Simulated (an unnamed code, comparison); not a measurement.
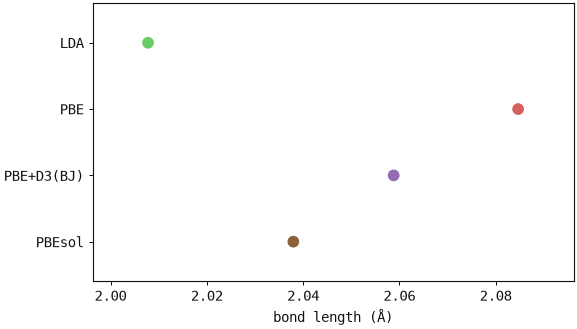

The plot gives the distance Ag–O of Ag₂O, space group Pn-3m (No. 224) by several levels of theory; the measured value is left out.

Method: density functional and related methods for the ideal system with static nuclei, beside a published experiment (unnamed code).

The measurement: Ag K-edge EXAFS; reference compound.

Settings: LDA: 420 eV, k mesh 8×8×8, own relaxed cell; PBE: 420 eV, k mesh 8×8×8, own relaxed cell; PBE+D3(BJ): 420 eV, k mesh 8×8×8, own relaxed cell; PBEsol: 420 eV, k mesh 8×8×8, own relaxed cell.

Where does the measured value lie?

Answer. The measured value is 2.04 Å. Nearest: PBEsol. From nearest to farthest: PBEsol 2.038 (−0.1 %); PBE+D3(BJ) 2.059 (+0.9 %); LDA 2.008 (−1.6 %); PBE 2.085 (+2.2 %) (values in Å). The measurement lies within the span of the levels.

Caveats: about the measurement: EXAFS-fitted distance of a reference compound; about the measurement and the calculation: same nearest-neighbour Ag–O distance; EXAFS gives a thermally averaged value, the computed one is for static nuclei; runs made as convergence tests (coarser mesh, lower cutoff, thinner slab) are left out here.

Notes kept with the whole set of runs made for this paper; some concern runs or levels that aren't shown here:
- Warning in the output of PBE, cutoff lowered to 240 eV probe on 4×4×4, PBE, cutoff lowered to 240 eV relax on 8×8×8, PBE, cutoff lowered to 240 eV tight on 8×8×8: Warning: basis.ecutwfc = 240 eV is below the records' recommended 420 eV, and the density's cutoff is lower with it unless basis.ecutrho_ratio is high enough to keep the records' density cutoff: compare with a run at a higher cutoff
- The levels marked 'coarse k mesh' or 'cutoff lowered' are unconverged on purpose, to show what the saving costs.
- The runs used are flagged as follows: the cutoff lies below the one recommended for the datasets (PBE, cutoff lowered to 240 eV probe on 4×4×4, PBE, cutoff lowered to 240 eV relax on 8×8×8, PBE, cutoff lowered to 240 eV tight on 8×8×8).
- The levels differ in their occupations: smearing of 0.15 eV for PBE, coarse k mesh, PBE; smearing of 0.1 eV for PBE, cutoff lowered to 240 eV, LDA, PBE+D3(BJ), PBEsol.
- A check of the database entry that serves as start cell says: an entry of 1922. It is no reference to that extent; relaxed levels don't depend on it.
- No r2SCAN level is shown for this crystal: those runs are withheld from this collection, and values built on them are left out with them.
- A PBE, cutoff lowered to 240 eV run 'relax cell and atoms' ended as timeout; a repeat with other settings finished and is the one used.

Wall time of the runs with 6 atoms in the input, where recorded: PBE single point (2 runs), 2.7 to 3 s each on one thread; PBE cell relaxation (5 runs), 13 s to 1.9 min each on 1 to 2 threads; PBE+D3(BJ) cell relaxation, 46 s on 2 threads; LDA cell relaxation, 67 s on 2 threads; PBEsol cell relaxation, 68 s on 2 threads. They ran on AMD EPYC (Zen 3) or Intel Xeon Platinum 8259CL (Skylake/Cascade Lake), where recorded. Launch command of the longest: `dft run input.yaml --threads 1 --pin off --max-ram 2560MiB --backend cpu --events-out ev --progress --plain --runs-dir out`. The times give a sense of scale, and aren't a controlled comparison. Some hosts were shared with other jobs. The unnamed code was a development build.
